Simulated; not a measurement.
```yaml
crystal:
  lattice:
    - [0.00000, 5.95979, -5.95979]
    - [5.95979, 5.95979, 0.00000]
    - [5.95979, 0.00000, -5.95979]
  atoms:
    - { symbol: In, position: [0.00000, 0.00000, 0.50000] }
    - { symbol: In, position: [0.00000, 0.50000, 0.50000] }
    - { symbol: In, position: [0.50000, 0.00000, 0.50000] }
    - { symbol: In, position: [0.50000, 0.50000, 0.50000] }
    - { symbol: In, position: [0.00000, 0.00000, 0.00000] }
    - { symbol: In, position: [0.00000, 0.50000, 0.00000] }
    - { symbol: In, position: [0.50000, 0.00000, 0.00000] }
    - { symbol: In, position: [0.50000, 0.50000, 0.00000] }
    - { symbol: P, position: [0.12500, 0.12500, 0.12500] }
    - { symbol: P, position: [0.12500, 0.62500, 0.12500] }
    - { symbol: P, position: [0.62500, 0.12500, 0.12500] }
    - { symbol: P, position: [0.62500, 0.62500, 0.12500] }
    - { symbol: P, position: [0.12500, 0.12500, 0.62500] }
    - { symbol: P, position: [0.12500, 0.62500, 0.62500] }
    - { symbol: P, position: [0.62500, 0.12500, 0.62500] }
    - { symbol: P, position: [0.62500, 0.62500, 0.62500] }
```

Space group F-43m; a cell that goes back to a database of computed crystals (as listed there, or changed since), not necessarily the ambient phase.

These are results of an electronic-structure code, DFT PBE, scalar-relativistic, plane waves, PAW, not measurements.

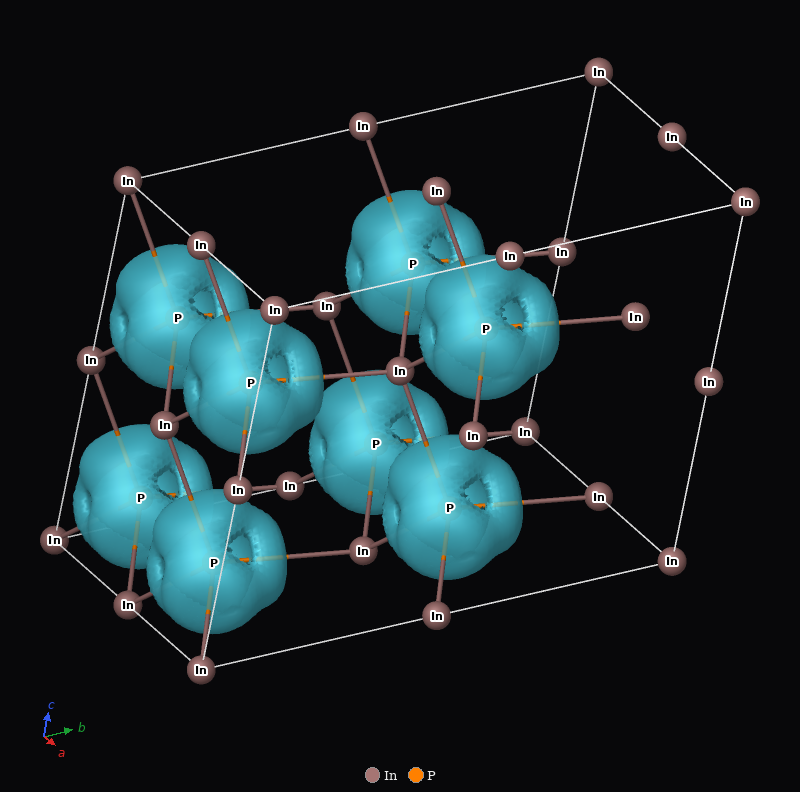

InP. Isosurface of the electron localisation function at 0.75 (cyan), seen slightly off an axis. Only the valence region is drawn (cores and ρ < 0.01 e/Å³ removed). Sticks mark near contacts.

**Identify the bonds, lone pairs and shells in this picture.**

The ELF exceeds this value in eight regions wrapped around P (the valence shell of each), counted in one cell of 16 atoms. Any copies at cell faces, edges or corners count once. Profiles from the grid: In–P (2.58 Å): the ELF peaks at about 0.90 in the valence shell of P, 0.9 Å from its nucleus, and is about 0.55 at the midpoint.

Timing: the PBE single point behind this (16 atoms in its input) took 24 s (wall time) on 4 threads of Intel Xeon at 2.1 GHz (Emerald Rapids), with a peak memory of 0.96 GiB. Command: `dft run input.yaml --threads 4 --pin off --max-ram 8192MiB --backend cpu --events-out ev --progress --plain --runs-dir out`. The host was shared, so the time is rough. The program was a development build.
